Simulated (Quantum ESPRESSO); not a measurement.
# Single-point calculation, with input and output: Mg

Mg (P6₃/mmc, 2 atoms in the cell), computed with Kohn-Sham DFT of a periodic cell, PBE, spin-orbit coupling, PseudoDojo 0.4 FR PBEsol standard, no spin polarisation (Quantum ESPRESSO 7.5).

The structure derives from an entry of the Crystallography Open Database.

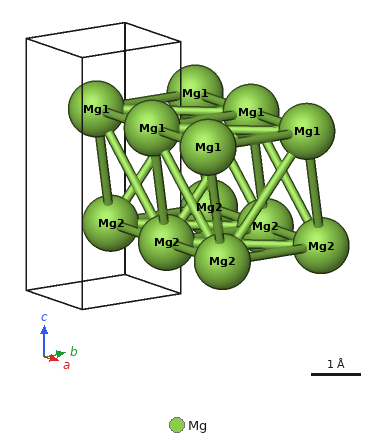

Figure 1. The structure (ball-and-stick view of the cell of the calculation, repeated 3 × 2 × 1, seen slightly off an axis; atoms are numbered from 1 in the order of the input). Near neighbours in the crystal (not all of them lie inside the picture): Mg has 12 Mg at 3.20 to 3.21 Å.

Key numbers

| quantity | value |
| --- | --- |
| outcome | converged |
| space group (tolerance 0.01 Å) | P6₃/mmc (194) |
| electrons treated | 20 |
| free energy | −3234.5475 eV |
| Fermi energy | 5.489 eV |
| gap on the k-point mesh | none (metallic) |
| pressure | −0.93 GPa |
| largest force (length of the vector) | under 0.001 eV/Å |
| hardware | 1 thread of Arm Neoverse V1, 24 GiB of memory available, shared host |
| wall time | 61 s |
| peak memory | 0.18 GiB |

Remarks

The record of the run, not the program, notes: potentials made for another functional. Points of doubt noted for this run: coarse mesh; potentials made for another functional.

Input
```
&CONTROL
  calculation = 'scf'
  prefix = 'pwscf'
  outdir = './tmp'
  pseudo_dir = './pseudo'
  tprnfor = .true.
  tstress = .true.
  disk_io = 'nowf'
/
&SYSTEM
  ibrav = 0
  nat = 2
  ntyp = 1
  ecutwfc = 76
  nbnd = 32
  input_dft = 'pbe'
  occupations = 'smearing'
  smearing = 'fd'
  degauss = 0.00367493
  noncolin = .true.
  lspinorb = .true.
/
&ELECTRONS
  conv_thr = 4d-10
  electron_maxstep = 120
  mixing_beta = 0.5
/
ATOMIC_SPECIES
Mg    24.3050 Mg.upf
CELL_PARAMETERS angstrom
   3.2093000000    0.0000000000    0.0000000000
  -1.6046500000    2.7793353284    0.0000000000
   0.0000000000    0.0000000000    5.2103000000
ATOMIC_POSITIONS crystal
Mg     0.6666666667    0.3333333333    0.7500000000
Mg     0.3333333333    0.6666666667    0.2500000000
K_POINTS automatic
7 7 4 0 0 0
```

Launched with:
```bash
OMP_NUM_THREADS=1 pw.x -in pw.in > pw.out
```

Log
```
This program is part of the open-source Quantum ESPRESSO suite
     for quantum simulation of materials; please cite
         "P. Giannozzi et al., J. Phys.:Condens. Matter 21 395502 (2009);
         "P. Giannozzi et al., J. Phys.:Condens. Matter 29 465901 (2017);
         "P. Giannozzi et al., J. Chem. Phys. 152 154105 (2020);
          URL
     in publications or presentations arising from this work. More details at

     IMPORTANT: XC functional enforced from input :
     Exchange-correlation= PBE
                           (   1   4   3   4   0   0   0)
     Any further DFT definition will be discarded
     Please, verify this is what you really want

     Message from routine setup:
     using ibrav=0 with symmetry is DISCOURAGED, use correct ibrav instead

     G-vector sticks info
     --------------------
     sticks:   dense  smooth     PW     G-vecs:    dense   smooth      PW
     Sum         769     769    223                28087    28087    4367

     Using Slab Decomposition

     bravais-lattice index     =            0
     lattice parameter (alat)  =       6.0647  a.u.
     unit-cell volume          =     313.6249 (a.u.)^3
     number of atoms/cell      =            2
     number of atomic types    =            1
     number of electrons       =        20.00
     number of Kohn-Sham states=           32
     kinetic-energy cutoff     =      76.0000  Ry
     charge density cutoff     =     304.0000  Ry
     scf convergence threshold =      4.0E-10
     mixing beta               =       0.5000
     number of iterations used =            8  plain     mixing
     Exchange-correlation= PBE
                           (   1   4   3   4   0   0   0)
     Non magnetic calculation with spin-orbit

     celldm(1)=   6.064698  celldm(2)=   0.000000  celldm(3)=   0.000000
     celldm(4)=   0.000000  celldm(5)=   0.000000  celldm(6)=   0.000000

     crystal axes: (cart. coord. in units of alat)
               a(1) = (   1.000000   0.000000   0.000000 )
               a(2) = (  -0.500000   0.866025   0.000000 )
               a(3) = (   0.000000   0.000000   1.623500 )

     reciprocal axes: (cart. coord. in units 2 pi/alat)
               b(1) = (  1.000000  0.577350 -0.000000 )
               b(2) = (  0.000000  1.154701  0.000000 )
               b(3) = (  0.000000 -0.000000  0.615953 )

     PseudoPot. # 1 for Mg read from file:
     Mg.upf
     Pseudo is Norm-conserving, Zval = 10.0
     Generated using ONCVPSP code by D. R. Hamann
     Using radial grid of 1510 points,  6 beta functions with:
                l(1) =   0
                l(2) =   0
                l(3) =   1
                l(4) =   1
                l(5) =   1
                l(6) =   1

     atomic species   valence    mass     pseudopotential
     Mg               10.00    24.30500     Mg( 1.00)

     24 Sym. Ops., with inversion, found (12 have fractional translation)

   Cartesian axes

     site n.     atom                  positions (alat units)
         1        Mg     tau(   1) = (   0.5000000   0.2886751   1.2176253  )
         2        Mg     tau(   2) = (  -0.0000000   0.5773503   0.4058751  )

     number of k points=    24  Fermi-Dirac smearing, width (Ry)=  0.0037
                       cart. coord. in units 2pi/alat
        k(    1) = (   0.0000000   0.0000000   0.0000000), wk =   0.0051020
        k(    2) = (   0.0000000   0.0000000   0.1539883), wk =   0.0102041
        k(    3) = (   0.0000000   0.0000000  -0.3079765), wk =   0.0051020
        k(    4) = (   0.0000000   0.1649572   0.0000000), wk =   0.0306122
        k(    5) = (   0.0000000   0.1649572   0.1539883), wk =   0.0612245
        k(    6) = (   0.0000000   0.1649572  -0.3079765), wk =   0.0306122
        k(    7) = (   0.0000000   0.3299144   0.0000000), wk =   0.0306122
        k(    8) = (   0.0000000   0.3299144   0.1539883), wk =   0.0612245
        k(    9) = (   0.0000000   0.3299144  -0.3079765), wk =   0.0306122
        k(   10) = (   0.0000000   0.4948717   0.0000000), wk =   0.0306122
        k(   11) = (   0.0000000   0.4948717   0.1539883), wk =   0.0612245
        k(   12) = (   0.0000000   0.4948717  -0.3079765), wk =   0.0306122
        k(   13) = (   0.1428571   0.2474358   0.0000000), wk =   0.0306122
        k(   14) = (   0.1428571   0.2474358   0.1539883), wk =   0.0612245
        k(   15) = (   0.1428571   0.2474358  -0.3079765), wk =   0.0306122
        k(   16) = (   0.1428571   0.4123930   0.0000000), wk =   0.0612245
        k(   17) = (   0.1428571   0.4123930   0.1539883), wk =   0.1224490
        k(   18) = (   0.1428571   0.4123930  -0.3079765), wk =   0.0612245
        k(   19) = (   0.1428571   0.5773503   0.0000000), wk =   0.0306122
        k(   20) = (   0.1428571   0.5773503   0.1539883), wk =   0.0612245
        k(   21) = (   0.1428571   0.5773503  -0.3079765), wk =   0.0306122
        k(   22) = (   0.2857143   0.4948717   0.0000000), wk =   0.0306122
        k(   23) = (   0.2857143   0.4948717   0.1539883), wk =   0.0612245
        k(   24) = (   0.2857143   0.4948717  -0.3079765), wk =   0.0306122

     Dense  grid:    28087 G-vectors     FFT dimensions: (  36,  36,  60)

     Initial potential from superposition of free atoms

     starting charge      19.9984, renormalised to      20.0000
     Starting wfcs are   20 randomized atomic wfcs +   12 random wfcs

     Self-consistent Calculation

     iteration #  1     ecut=    76.00 Ry     beta= 0.50
     Davidson diagonalization with overlap
     ethr =  1.00E-02,  avg # of iterations =  7.0

     Threshold (ethr) on eigenvalues was too large:
     Diagonalizing with lowered threshold

     Davidson diagonalization with overlap
     ethr =  3.33E-05,  avg # of iterations =  4.5

     total energy              =    -237.73495082 Ry
     estimated scf accuracy    <       0.00657150 Ry

     iteration #  2     ecut=    76.00 Ry     beta= 0.50
     Davidson diagonalization with overlap
     ethr =  3.29E-05,  avg # of iterations =  1.0

     total energy              =    -237.73482948 Ry
     estimated scf accuracy    <       0.00157474 Ry

     iteration #  3     ecut=    76.00 Ry     beta= 0.50
     Davidson diagonalization with overlap
     ethr =  7.87E-06,  avg # of iterations =  1.1

     total energy              =    -237.73485735 Ry
     estimated scf accuracy    <       0.00000555 Ry

     iteration #  4     ecut=    76.00 Ry     beta= 0.50
     Davidson diagonalization with overlap
     ethr =  2.78E-08,  avg # of iterations =  3.0

     total energy              =    -237.73485855 Ry
     estimated scf accuracy    <       0.00000010 Ry

     iteration #  5     ecut=    76.00 Ry     beta= 0.50
     Davidson diagonalization with overlap
     ethr =  4.96E-10,  avg # of iterations =  2.0

     total energy              =    -237.73485856 Ry
     estimated scf accuracy    <          2.4E-09 Ry

     iteration #  6     ecut=    76.00 Ry     beta= 0.50
     Davidson diagonalization with overlap
     ethr =  1.19E-11,  avg # of iterations =  2.0

     End of self-consistent calculation

          k = 0.0000 0.0000 0.0000 (  3489 PWs)   bands (ev):

   -70.4569 -70.4569 -70.4541 -70.4541 -37.6850 -37.6850 -37.6720 -37.6720
   -37.4030 -37.4030 -37.3892 -37.3892 -37.3849 -37.3849 -37.3815 -37.3815
    -1.3777  -1.3777   3.8334   3.8334   4.2622   4.2622  16.4167  16.4167
    16.4209  16.4209  16.4582  16.4582  16.4739  16.4739  17.3202  17.3202

          k = 0.0000 0.0000 0.1540 (  3549 PWs)   bands (ev):

   -70.4565 -70.4565 -70.4545 -70.4545 -37.6833 -37.6833 -37.6740 -37.6740
   -37.4001 -37.4001 -37.3889 -37.3889 -37.3857 -37.3857 -37.3849 -37.3849
    -1.0303  -1.0303   1.7007   1.7007   6.9992   6.9992  14.4685  14.4685
    16.6942  16.6942  16.6971  16.6971  16.7023  16.7023  16.7159  16.7160

          k = 0.0000 0.0000-0.3080 (  3568 PWs)   bands (ev):

   -70.4555 -70.4555 -70.4555 -70.4555 -37.6787 -37.6787 -37.6787 -37.6787
   -37.3926 -37.3926 -37.3926 -37.3926 -37.3873 -37.3873 -37.3873 -37.3873
     0.0036   0.0036   0.0036   0.0036  10.5036  10.5036  10.5036  10.5036
    17.1830  17.1830  17.1830  17.1831  17.1847  17.1847  17.1847  17.1847

          k = 0.0000 0.1650 0.0000 (  3517 PWs)   bands (ev):

   -70.4565 -70.4565 -70.4539 -70.4539 -37.6860 -37.6860 -37.6742 -37.6742
   -37.4029 -37.4029 -37.3919 -37.3919 -37.3879 -37.3879 -37.3828 -37.3828
    -0.9793  -0.9793   4.1980   4.1980   4.6468   4.6468  12.3031  12.3031
    14.4081  14.4081  15.1576  15.1576  17.0348  17.0348  17.6349  17.6349

          k = 0.0000 0.1650 0.1540 (  3524 PWs)   bands (ev):

   -70.4561 -70.4561 -70.4543 -70.4543 -37.6843 -37.6843 -37.6759 -37.6759
   -37.4003 -37.4003 -37.3911 -37.3911 -37.3893 -37.3893 -37.3850 -37.3850
    -0.6335  -0.6335   2.0854   2.0854   7.3556   7.3556  12.5848  12.5848
    14.6933  14.6933  14.7028  14.7028  14.7862  14.7862  16.5964  16.5965

          k = 0.0000 0.1650-0.3080 (  3532 PWs)   bands (ev):

   -70.4552 -70.4552 -70.4552 -70.4552 -37.6801 -37.6801 -37.6801 -37.6801
   -37.3942 -37.3942 -37.3942 -37.3942 -37.3887 -37.3887 -37.3887 -37.3887
     0.3959   0.3959   0.3959   0.3959  10.8065  10.8065  10.8065  10.8065
    13.5562  13.5562  13.5562  13.5562  15.5823  15.5823  15.5823  15.5823

          k = 0.0000 0.3299 0.0000 (  3527 PWs)   bands (ev):

   -70.4554 -70.4554 -70.4535 -70.4535 -37.6879 -37.6879 -37.6793 -37.6793
   -37.4030 -37.4030 -37.3963 -37.3963 -37.3953 -37.3953 -37.3854 -37.3854
     0.2050   0.2050   5.2942   5.2942   5.7266   5.7266   8.3713   8.3713
    12.8895  12.8895  13.0417  13.0417  13.0552  13.0552  15.0399  15.0399

          k = 0.0000 0.3299 0.1540 (  3510 PWs)   bands (ev):

   -70.4551 -70.4551 -70.4538 -70.4538 -37.6866 -37.6866 -37.6805 -37.6805
   -37.4021 -37.4021 -37.3968 -37.3968 -37.3941 -37.3941 -37.3867 -37.3867
     0.5463   0.5463   3.2270   3.2270   8.0847   8.0847   8.9720   8.9720
    11.0529  11.0529  13.3491  13.3491  14.1405  14.1405  15.7220  15.7220

          k = 0.0000 0.3299-0.3080 (  3508 PWs)   bands (ev):

   -70.4544 -70.4544 -70.4544 -70.4544 -37.6836 -37.6836 -37.6836 -37.6836
   -37.3996 -37.3996 -37.3996 -37.3996 -37.3902 -37.3902 -37.3902 -37.3902
     1.5621   1.5621   1.5621   1.5621   9.4266   9.4266   9.4266   9.4266
    11.9929  11.9929  11.9929  11.9929  14.2369  14.2369  14.2369  14.2369

          k = 0.0000 0.4949 0.0000 (  3490 PWs)   bands (ev):

   -70.4544 -70.4544 -70.4533 -70.4533 -37.6887 -37.6887 -37.6840 -37.6840
   -37.4040 -37.4040 -37.4019 -37.4019 -37.3971 -37.3971 -37.3878 -37.3878
     2.1442   2.1442   4.7595   4.7595   7.1216   7.1216   7.8205   7.8205
     9.7332   9.7332  10.2388  10.2388  12.3795  12.3795  13.8455  13.8455

          k = 0.0000 0.4949 0.1540 (  3502 PWs)   bands (ev):

   -70.4542 -70.4542 -70.4534 -70.4534 -37.6881 -37.6881 -37.6848 -37.6848
   -37.4047 -37.4047 -37.4031 -37.4031 -37.3946 -37.3946 -37.3885 -37.3885
     2.4768   2.4768   4.8133   4.8133   5.4821   5.4821   7.7564   7.7564
    10.3286  10.3286  12.4957  12.4957  12.6740  12.6740  14.3811  14.3814

          k = 0.0000 0.4949-0.3080 (  3492 PWs)   bands (ev):

   -70.4538 -70.4538 -70.4538 -70.4538 -37.6865 -37.6865 -37.6865 -37.6865
   -37.4045 -37.4045 -37.4045 -37.4045 -37.3907 -37.3907 -37.3907 -37.3907
     3.4596   3.4596   3.4596   3.4596   6.1792   6.1792   6.1792   6.1792
    13.2516  13.2516  13.2516  13.2516  13.5597  13.5597  13.5597  13.5597

          k = 0.1429 0.2474 0.0000 (  3511 PWs)   bands (ev):

   -70.4557 -70.4557 -70.4536 -70.4536 -37.6873 -37.6873 -37.6778 -37.6778
   -37.4026 -37.4026 -37.3955 -37.3955 -37.3928 -37.3928 -37.3849 -37.3849
    -0.1880  -0.1880   4.9286   4.9286   5.3903   5.3903  10.3295  10.3295
    10.6804  10.6804  14.9209  14.9209  15.4889  15.4889  15.6550  15.6550

          k = 0.1429 0.2474 0.1540 (  3517 PWs)   bands (ev):

   -70.4554 -70.4554 -70.4539 -70.4539 -37.6860 -37.6860 -37.6792 -37.6792
   -37.4012 -37.4012 -37.3947 -37.3947 -37.3936 -37.3936 -37.3864 -37.3864
     0.1548   0.1548   2.8489   2.8489   8.0256   8.0256  10.6211  10.6211
    10.9820  10.9820  13.2887  13.2887  13.4691  13.4691  15.8662  15.8662

          k = 0.1429 0.2474-0.3080 (  3528 PWs)   bands (ev):

   -70.4546 -70.4546 -70.4546 -70.4546 -37.6827 -37.6827 -37.6826 -37.6826
   -37.3986 -37.3986 -37.3971 -37.3971 -37.3909 -37.3909 -37.3895 -37.3895
     1.1751   1.1751   1.1751   1.1751  11.1113  11.1113  11.1121  11.1121
    11.3162  11.3162  11.3162  11.3162  12.8842  12.8842  12.8859  12.8859

          k = 0.1429 0.4124 0.0000 (  3511 PWs)   bands (ev):

   -70.4546 -70.4546 -70.4533 -70.4533 -37.6886 -37.6886 -37.6828 -37.6828
   -37.4030 -37.4030 -37.3999 -37.3999 -37.3975 -37.3975 -37.3881 -37.3881
     1.3738   1.3738   6.2718   6.2718   6.3924   6.3924   7.3759   7.3759
     9.4174   9.4174  11.5560  11.5560  12.5027  12.5027  14.2223  14.2223

          k = 0.1429 0.4124 0.1540 (  3502 PWs)   bands (ev):

   -70.4544 -70.4544 -70.4535 -70.4535 -37.6878 -37.6878 -37.6837 -37.6837
   -37.4037 -37.4037 -37.4007 -37.4007 -37.3953 -37.3953 -37.3887 -37.3887
     1.7104   1.7104   4.3397   4.3397   7.0281   7.0281   9.1840   9.1840
     9.3771   9.3771  10.5603  10.5603  12.3320  12.3320  14.9160  14.9161

          k = 0.1429 0.4124-0.3080 (  3492 PWs)   bands (ev):

   -70.4540 -70.4540 -70.4540 -70.4540 -37.6858 -37.6858 -37.6857 -37.6857
   -37.4039 -37.4039 -37.4016 -37.4016 -37.3924 -37.3924 -37.3902 -37.3902
     2.7110   2.7110   2.7111   2.7111   7.9799   7.9799   7.9801   7.9801
    10.6020  10.6020  10.6031  10.6031  13.4365  13.4365  13.4367  13.4367

          k = 0.1429 0.5774 0.0000 (  3508 PWs)   bands (ev):

   -70.4540 -70.4540 -70.4533 -70.4533 -37.6887 -37.6887 -37.6857 -37.6857
   -37.4035 -37.4035 -37.4032 -37.4032 -37.3974 -37.3974 -37.3901 -37.3901
     3.6572   3.6572   3.6660   3.6660   8.4006   8.4006   8.4099   8.4099
     8.8101   8.8101   8.9918   8.9918  10.5436  10.5436  13.8330  13.8331

          k = 0.1429 0.5774 0.1540 (  3509 PWs)   bands (ev):

   -70.4539 -70.4539 -70.4534 -70.4534 -37.6883 -37.6883 -37.6862 -37.6862
   -37.4052 -37.4052 -37.4036 -37.4036 -37.3951 -37.3951 -37.3902 -37.3902
     3.9711   3.9711   3.9870   3.9870   6.6416   6.6416   6.6677   6.6677
     9.2823   9.2823  11.3417  11.3417  12.3241  12.3241  12.4653  12.4653

          k = 0.1429 0.5774-0.3080 (  3498 PWs)   bands (ev):

   -70.4537 -70.4537 -70.4537 -70.4537 -37.6873 -37.6873 -37.6872 -37.6872
   -37.4064 -37.4064 -37.4039 -37.4039 -37.3930 -37.3930 -37.3906 -37.3906
     4.6740   4.6740   4.6754   4.6754   5.3436   5.3436   5.3449   5.3449
    10.2763  10.2763  10.2772  10.2772  15.2820  15.2820  15.2834  15.2834

          k = 0.2857 0.4949 0.0000 (  3506 PWs)   bands (ev):

   -70.4539 -70.4539 -70.4533 -70.4533 -37.6886 -37.6886 -37.6863 -37.6863
   -37.4032 -37.4032 -37.4028 -37.4028 -37.3972 -37.3972 -37.3925 -37.3925
     3.2869   3.2869   5.8329   5.8329   5.8904   5.8904   8.2143   8.2143
     9.0617   9.0617  10.5690  10.5690  11.1673  11.1673  11.5425  11.5425

          k = 0.2857 0.4949 0.1540 (  3505 PWs)   bands (ev):

   -70.4538 -70.4538 -70.4534 -70.4534 -37.6882 -37.6882 -37.6867 -37.6867
   -37.4054 -37.4054 -37.4026 -37.4026 -37.3957 -37.3957 -37.3918 -37.3918
     3.6127   3.6127   5.7826   5.7826   6.1969   6.1969   6.7931   6.7931
     8.8542   8.8542   9.0665   9.0665  11.8008  11.8008  14.1477  14.1477

          k = 0.2857 0.4949-0.3080 (  3500 PWs)   bands (ev):

   -70.4536 -70.4536 -70.4536 -70.4536 -37.6876 -37.6876 -37.6874 -37.6874
   -37.4068 -37.4068 -37.4028 -37.4028 -37.3948 -37.3948 -37.3910 -37.3910
     4.5649   4.5649   4.5659   4.5659   6.9201   6.9201   6.9204   6.9204
     7.7656   7.7656   7.7670   7.7670  15.1352  15.1352  15.1358  15.1358

     the Fermi energy is     5.4887 ev

!    total energy              =    -237.73485856 Ry
     estimated scf accuracy    <          3.5E-11 Ry
     smearing contrib. (-TS)   =      -0.00053178 Ry
     internal energy E=F+TS    =    -237.73432677 Ry

     The total energy is F=E-TS. E is the sum of the following terms:
     one-electron contribution =    -186.05469694 Ry
     hartree contribution      =      87.10987050 Ry
     xc contribution           =     -31.67317712 Ry
     ewald contribution        =    -107.11632322 Ry

     convergence has been achieved in   6 iterations

     Forces acting on atoms (cartesian axes, Ry/au):

     atom    1 type  1   force =     0.00000000    0.00000000    0.00000000
     atom    2 type  1   force =     0.00000000    0.00000000    0.00000000

     Total force =     0.000000     Total SCF correction =     0.000000

     Computing stress (Cartesian axis) and pressure

          total   stress  (Ry/bohr**3)                   (kbar)     P=       -9.31
  -0.00012617  -0.00000000  -0.00000000          -18.56       -0.00       -0.00
  -0.00000000  -0.00012617   0.00000000           -0.00      -18.56        0.00
   0.00000000   0.00000000   0.00006239            0.00        0.00        9.18

=------------------------------------------------------------------------------=
   JOB DONE.
=------------------------------------------------------------------------------=
```

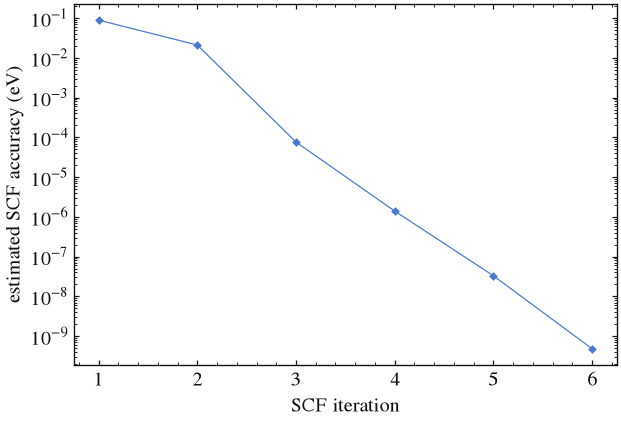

Figure 2. Convergence of the self-consistent field: estimated SCF accuracy against the iteration. The field takes 6 iterations in all.
